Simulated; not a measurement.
Input

```
crystal:
  lattice:
    - [0.0, 3.5376513919, 3.5376513919]
    - [3.5376513919, 0.0, 3.5376513919]
    - [3.5376513919, 3.5376513919, 0.0]
  atoms:
    - { symbol: Cs, position: [0.0, 0.0, 0.0] }
    - { symbol: Cl, position: [0.5, 0.5, 0.5] }
basis:
  ecutwfc: 420
kpoints:
  mp_grid: { grid: [6, 6, 6] }
hamiltonian:
  xc: lda
scf:
  occupations: { method: gaussian, width: 0.02 }
output:
  forces: true
  stress: true
  eigenvalues: true
  write_density: true
  write_potential: true
  elf: true
  volumetric_format: npy
relax:
  adjacent_minimum: "off"
  f_tol: 0.005
  max_steps: 50
  cell: { stress_tol: 0.05 }
```

Command:

```sh
dft run input.yaml --threads 1 --pin off --max-ram 2560MiB --backend cpu --events-out ev --progress --plain --runs-dir out
```

Below, planes, directions and counts refer to the conventional cell (a = 6.74 Å, b = 6.74 Å, c = 6.74 Å, α = 90.00°, β = 90.00°, γ = 90.00°).

The fields are those of the run's last geometry, not of the input's.

Space group Fm-3m.

Theory: DFT LDA, scalar-relativistic, plane waves, PAW.

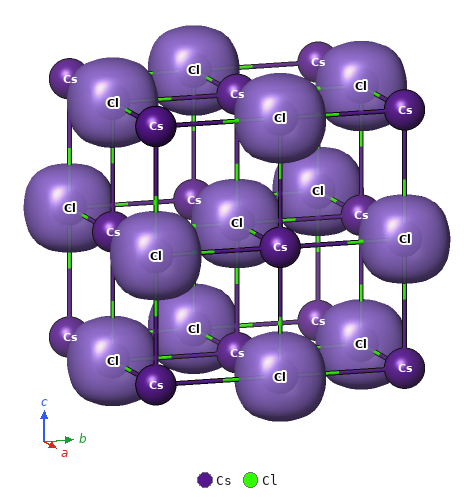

CsCl. Isosurface of the ELF at 0.75 (purple), seen slightly off an axis. Core shells and regions of very low density are left out. Sticks mark near contacts.

Core electrons are frozen (PAW), and the valence fields are smoothed inside the atomic spheres.

Where are the electrons localised?

The surface consists of four regions wrapped around Cl (the valence shell of each), counted in one cell of 8 atoms. Any copies at cell faces, edges or corners count once. Along the contacts the grid gives the following. Cs–Cl (3.37 Å): the ELF is about 0.05 at the midpoint; a largely ionic contact.

Does the calculation make it a metal, or give it a gap?

It is gapped, with a Kohn–Sham gap of 4.7 eV on the k-point mesh, an upper bound to the gap of this method.

Cost: the LDA cell relaxation behind this (2 atoms in its input) took 16 s of wall time on one thread of AMD EPYC (Zen 3), with a peak memory of 0.36 GiB. The host was shared, and the program was a development build.
